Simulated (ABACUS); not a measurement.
# KTaO3 (Pm-3m) in ABACUS: equation of state

How stiff is KTaO3 in PBEsol, and what volume does it want? The cell is scaled to several volumes.

Program: ABACUS 3.10.1. These are calculated values, not measurements. Logs are shortened: lines on timing, memory, paths and dates and some standing lists are left out, and cuts for length are marked.

**1. The crystal as given**

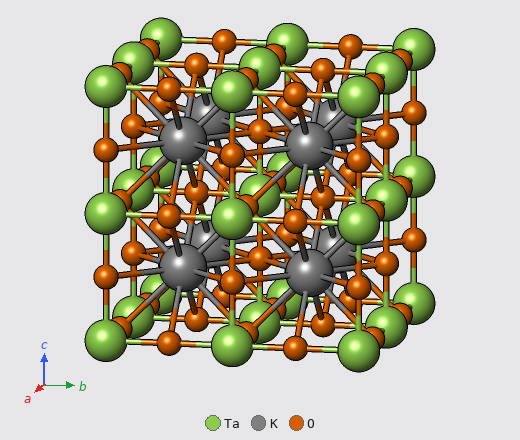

The structure, seen slightly off an axis (tantalum green, potassium grey, oxygen orange).

**2. Equation of state, PBEsol, 11.93 Å³/atom (volume scaled by 0.94)**

Contents of INPUT:

```
INPUT_PARAMETERS
suffix              KTaO3
calculation         scf
basis_type          pw
pseudo_dir          ./
symmetry            1
dft_functional      pbesol
ecutwfc             84
pseudo_rcut         7
nspin               1
nbands              24
ks_solver           dav
smearing_method     fd
smearing_sigma      0.00367493
scf_thr             1e-08
scf_nmax            100
mixing_type         broyden
mixing_beta         0.7
cal_force           1
cal_stress          1
kpar                4
```

Contents of STRU:

```
ATOMIC_SPECIES
Ta 180.9479 Ta.upf
K 39.0983 K.upf
O 15.9990 O.upf

LATTICE_CONSTANT
1.8897261246

LATTICE_VECTORS
3.9068832774 0.0000000000 0.0000000000
0.0000000000 3.9068832774 0.0000000000
0.0000000000 0.0000000000 3.9068832774

ATOMIC_POSITIONS
Direct

Ta
0.0
1
0.0000000000 0.0000000000 0.0000000000 1 1 1

K
0.0
1
0.5000000000 0.5000000000 0.5000000000 1 1 1

O
0.0
3
0.0000000000 0.0000000000 0.5000000000 1 1 1
0.0000000000 0.5000000000 0.0000000000 1 1 1
0.5000000000 0.0000000000 0.0000000000 1 1 1
```

Contents of KPT:

```
K_POINTS
0
Gamma
7 7 7 0 0 0
```

Potentials or basis: PseudoDojo NC SR 0.4.1 PBEsol standard, plane waves.

Started as:

```console
$ OMP_NUM_THREADS=1 mpirun -np 4 abacus > log
```

running log:

```text
ABACUS v3.10.1

               Atomic-orbital Based Ab-initio Computation at UStc

 ------------------------------------------------------------------------------------

 READING GENERAL INFORMATION
                           global_out_dir = OUT.KTaO3/
                           global_in_card = INPUT
                               pseudo_dir = ./
                              orbital_dir =
                                    DSIZE = 4
                                    GSIZE = 1

 READING UNITCELL INFORMATION
                                    ntype = 3
                  lattice constant (Bohr) = 1.88973
              lattice constant (Angstrom) = 1

 READING ATOM TYPE 1
                               atom label = Ta
                      L=0, number of zeta = 1
                      L=1, number of zeta = 1
                      L=2, number of zeta = 1
             number of atom for this type = 1

 READING ATOM TYPE 2
                               atom label = K
                      L=0, number of zeta = 1
                      L=1, number of zeta = 1
                      L=2, number of zeta = 1
             number of atom for this type = 1

 READING ATOM TYPE 3
                               atom label = O
                      L=0, number of zeta = 1
                      L=1, number of zeta = 1
                      L=2, number of zeta = 1
             number of atom for this type = 3

                        TOTAL ATOM NUMBER = 5
DIRECT COORDINATES
    atom                   x                   y                   z     mag                  vx                  vy                  vz
taud_Ta1            0.0000000000        0.0000000000        0.0000000000  0.0000        0.0000000000        0.0000000000        0.0000000000
taud_K1            0.5000000000        0.5000000000        0.5000000000  0.0000        0.0000000000        0.0000000000        0.0000000000
taud_O1            0.0000000000        0.0000000000        0.5000000000  0.0000        0.0000000000        0.0000000000        0.0000000000
taud_O2            0.0000000000        0.5000000000        0.0000000000  0.0000        0.0000000000        0.0000000000        0.0000000000
taud_O3            0.5000000000        0.0000000000        0.0000000000  0.0000        0.0000000000        0.0000000000        0.0000000000

                          Volume (Bohr^3) = 402.428
                             Volume (A^3) = 59.6336

 Lattice vectors: (Cartesian coordinate: in unit of a_0)
             +3.90688                  +0                  +0
                   +0            +3.90688                  +0
                   +0                  +0            +3.90688
 Reciprocal vectors: (Cartesian coordinate: in unit of 2 pi/a_0)
            +0.255959                  -0                  +0
                   -0           +0.255959                  -0
                   +0                  -0           +0.255959
 The esolver type has been set to : ksdft_pw

                PAO radial cut off (Bohr) = 7

 Read in pseudopotential file is Ta.upf
                     pseudopotential type = NC
          exchange-correlation functional = PBESOL
                 nonlocal core correction = 1
                        valence electrons = 13
                                     lmax = 3
                           number of zeta = 4
                     number of projectors = 8
                           L of projector = 0
                           L of projector = 0
                           L of projector = 1
                           L of projector = 1
                           L of projector = 2
                           L of projector = 2
                           L of projector = 3
                           L of projector = 3
                PAO radial cut off (Bohr) = 7

 Read in pseudopotential file is K.upf
                     pseudopotential type = NC
          exchange-correlation functional = PBESOL
                 nonlocal core correction = 1
                        valence electrons = 9
                                     lmax = 2
                           number of zeta = 3
                     number of projectors = 6
                           L of projector = 0
[... 5 lines left out ...]
                PAO radial cut off (Bohr) = 7

 Read in pseudopotential file is O.upf
                     pseudopotential type = NC
          exchange-correlation functional = PBESOL
                 nonlocal core correction = 1
                        valence electrons = 6
                                     lmax = 2
                           number of zeta = 2
                     number of projectors = 5
                           L of projector = 0
                           L of projector = 0
                           L of projector = 1
                           L of projector = 1
                           L of projector = 2
     initial pseudo atomic orbital number = 27

 SETUP THE ELECTRONS NUMBER
            electron number of element Ta = 13
      total electron number of element Ta = 13
             electron number of element K = 9
       total electron number of element K = 9
             electron number of element O = 6
       total electron number of element O = 18
            AUTOSET number of electrons:  = 40
                           occupied bands = 20
                                   NBANDS = 24
                                   NLOCAL = 45

[... 76 lines left out ...]
                     BRAVAIS LATTICE NAME = 01. Cubic P (simple)
                                    ibrav = 1
                       right hand lattice = 1
                        ROTATION MATRICES = 48
                               nkstot_ibz = 20
K-POINTS REDUCTION ACCORDING TO SYMMETRY
     IBZ    DIRECT_X    DIRECT_Y    DIRECT_Z  WEIGHT  ibz2bz
       1  0.00000000  0.00000000  0.00000000  0.0029       0
       2  0.14285714  0.00000000  0.00000000  0.0175       1
       3  0.28571429  0.00000000  0.00000000  0.0175       2
       4  0.42857143  0.00000000  0.00000000  0.0175       3
       5  0.14285714  0.14285714  0.00000000  0.0350       8
       6  0.28571429  0.14285714  0.00000000  0.0700       9
[... 12 lines left out ...]
      19  0.42857143  0.28571429  0.42857143  0.0700     122
      20  0.42857143  0.42857143  0.42857143  0.0233     171

                               nkstot now = 20
[... K-POINTS DIRECT COORDINATES: 20 rows ...]

           k-point number in this process = 5
       minimum distributed K point number = 5
[... stars of the k points ...]

[... K-POINTS CARTESIAN COORDINATES: 5 rows ...]

[... K-POINTS DIRECT COORDINATES: 5 rows ...]

 SETUP PLANE WAVES FOR WAVE FUNCTIONS
     energy cutoff for wavefunc (unit:Ry) = 84
              fft grid for wave functions = [ 45, 45, 45 ]
                    number of plane waves = 5887
                         number of sticks = 401

 PARALLEL PW FOR WAVE FUNCTIONS
     PROC   COLUMNS(POT)             PW
        1            401           5887
 --------------- sum -------------------
        1            401           5887

 SETUP NONLOCAL PSEUDOPOTENTIALS IN PLANE WAVE BASIS
 Ta non-local projectors:
 projector 1 L=0
 projector 2 L=0
 projector 3 L=1
 projector 4 L=1
 projector 5 L=2
 projector 6 L=2
 projector 7 L=3
 projector 8 L=3
 K non-local projectors:
 projector 1 L=0
 projector 2 L=0
 projector 3 L=1
 projector 4 L=1
 projector 5 L=2
 projector 6 L=2
 O non-local projectors:
 projector 1 L=0
 projector 2 L=0
 projector 3 L=1
 projector 4 L=1
 projector 5 L=2
      TOTAL NUMBER OF NONLOCAL PROJECTORS = 89

 Init Non-Local PseudoPotential table :
 Init Non-Local-Pseudopotential done.

                                     npwx = 5225

 Make real space PAO into reciprocal space.
       max mesh points in Pseudopotential = 701
     dq(describe PAO in reciprocal space) = 0.01
                                    max q = 1104

 number of pseudo atomic orbitals for Ta is 4
WARNING: norm of atomic wavefunction # 3 of atomic type Ta is 0.998532, renormalized
WARNING: norm of atomic wavefunction # 4 of atomic type Ta is 0.995326, renormalized

 number of pseudo atomic orbitals for K is 3
WARNING: norm of atomic wavefunction # 2 of atomic type K is 0.999999, renormalized
WARNING: norm of atomic wavefunction # 3 of atomic type K is 0.923301, renormalized

 number of pseudo atomic orbitals for O is 2
WARNING: norm of atomic wavefunction # 2 of atomic type O is 0.999978, renormalized

 -------------------------------------------
 SELF-CONSISTENT
 -------------------------------------------
                                 init_chg = atomic

 PW ALGORITHM --------------- ION=   1  ELEC=   1--------------------------------

 Density error is 1.56539584379
                          Error Threshold = 0.01
----------------------------------------------------------
     Energy           Rydberg                 eV
----------------------------------------------------------
 E_KohnSham     -288.8984384610      -3930.6649063717
 E_Harris       -285.7856381445      -3888.3130853315
 E_Fermi        0.9138369106         12.4333890276
----------------------------------------------------------
[... 87 lines left out ...]
 Density error is 1.50645623404e-09
                          Error Threshold = 1.24676682688e-10
----------------------------------------------------------
     Energy           Rydberg                 eV
----------------------------------------------------------
 E_KohnSham     -289.5821652744      -3939.9674869098
 E_KS(sigma->0) -289.5821652744      -3939.9674869098
 E_Harris       -289.5823608661      -3939.9701480712
 E_band         -16.2958816021       -221.7168437221
 E_one_elec     -65.6646720625       -893.4136973515
 E_Hartree      54.9141060445        747.1447427819
 E_xc           -67.1457954381       -913.5654147008
 E_Ewald        -211.6858038183      -2880.1331176393
 E_entropy(-TS) -0.0000000000        -0.0000000000
 E_descf        0.0000000000         0.0000000000
 E_exx          0.0000000000         0.0000000000
 E_Fermi        0.7843040225         10.6710036706
----------------------------------------------------------

 charge density convergence is achieved
 final etot is -3939.9674869 eV
 EFERMI = 10.671003671 eV

 STATE ENERGY(eV) AND OCCUPATIONS    NSPIN == 1
 1/5 kpoint (Cartesian) = 0.0000 0.0000 0.0000 (5185 pws)
       1       -57.6068     0.00583090
       2       -24.2240     0.00583090
       3       -24.2240     0.00583090
       4       -24.2240     0.00583090
       5       -17.5507     0.00583090
       6       -8.12020     0.00583090
[... 120 lines left out ...]
      23        12.9098    2.50431e-21
      24        17.1331    5.20188e-58

------------------------------------------------------------------------------------------
 TOTAL-FORCE (eV/Angstrom)
------------------------------------------------------------------------------------------
                       Ta1         0.0000000000         0.0000000000         0.0000000000
                        K1         0.0000000000         0.0000000000         0.0000000000
                        O1         0.0000000000         0.0000000000         0.0000000000
                        O2         0.0000000000         0.0000000000         0.0000000000
                        O3         0.0000000000         0.0000000000         0.0000000000
------------------------------------------------------------------------------------------

----------------------------------------------------------------
 TOTAL-STRESS (KBAR)
----------------------------------------------------------------
       121.9696605875         0.0000000000         0.0000000000
         0.0000000000       121.9696605875         0.0000000000
         0.0000000000         0.0000000000       121.9696605875
----------------------------------------------------------------
 TOTAL-PRESSURE: 121.969661 KBAR

 --------------------------------------------
 !FINAL_ETOT_IS -3939.9674869098062118 eV
 --------------------------------------------
```

It took 5.7 s on 4 MPI ranks of AMD EPYC 9R45 (Zen 5), shared host; peak memory 0.52 GiB.

Results:

```
Free energy            : -3939.9675 eV
Pressure               : 12.2 GPa
Band gap on the k mesh : 2.34 eV, indirect (least direct gap 2.88 eV)
```

Caveat: there are fewer bands than atomic start orbitals, so a level may be missed at k points of high symmetry; spin-orbit coupling is left out, which moves the levels of the heavy elements; an odd mesh through Γ misses points on the zone boundary, where band edges often lie.

**3. Equation of state, PBEsol, 12.18 Å³/atom (volume scaled by 0.96)**

INPUT is that of step 2.

STRU: that of step 2 with these lines changed.

```diff
@@ -9,5 +9,5 @@
 LATTICE_VECTORS
-3.9068832774 0.0000000000 0.0000000000
-0.0000000000 3.9068832774 0.0000000000
-0.0000000000 0.0000000000 3.9068832774
+3.9343974464 0.0000000000 0.0000000000
+0.0000000000 3.9343974464 0.0000000000
+0.0000000000 0.0000000000 3.9343974464
```

KPT is that of step 2.

Potentials or basis: PseudoDojo NC SR 0.4.1 PBEsol standard, plane waves.

Started as:

```console
$ OMP_NUM_THREADS=1 mpirun -np 4 abacus > log
```

It took 6 s on 4 MPI ranks of AMD EPYC 9R45 (Zen 5), shared host; peak memory 0.56 GiB.

The run converged. Its results:

| Item | Value |
| --- | --- |
| Free energy | -3940.0436 eV |
| Pressure | 7.0 GPa |
| Band gap on the k mesh | 2.30 eV, indirect (least direct gap 2.85 eV) |

Caveat: there are fewer bands than atomic start orbitals, so a level may be missed at k points of high symmetry; spin-orbit coupling is left out, which moves the levels of the heavy elements; an odd mesh through Γ misses points on the zone boundary, where band edges often lie.

**4. Equation of state, PBEsol, 12.43 Å³/atom (volume scaled by 0.98)**

INPUT is that of step 3.

STRU: that of step 3 with these lines changed.

```diff
@@ -9,5 +9,5 @@
 LATTICE_VECTORS
-3.9343974464 0.0000000000 0.0000000000
-0.0000000000 3.9343974464 0.0000000000
-0.0000000000 0.0000000000 3.9343974464
+3.9615320794 0.0000000000 0.0000000000
+0.0000000000 3.9615320794 0.0000000000
+0.0000000000 0.0000000000 3.9615320794
```

KPT is that of step 3.

Started as:

```console
$ OMP_NUM_THREADS=1 mpirun -np 4 abacus > log
```

Run time: 6.1 s. Hardware: 4 MPI ranks of AMD EPYC 9R45 (Zen 5), shared host; peak memory 0.56 GiB.

It converged, with:

```
Free energy            : -3940.0811 eV
Pressure               : 2.4 GPa
Band gap on the k mesh : 2.25 eV, indirect (least direct gap 2.82 eV)
```

Caveat: there are fewer bands than atomic start orbitals, so a level may be missed at k points of high symmetry; spin-orbit coupling is left out, which moves the levels of the heavy elements; an odd mesh through Γ misses points on the zone boundary, where band edges often lie.

(Part 1 of 2 ends here.)
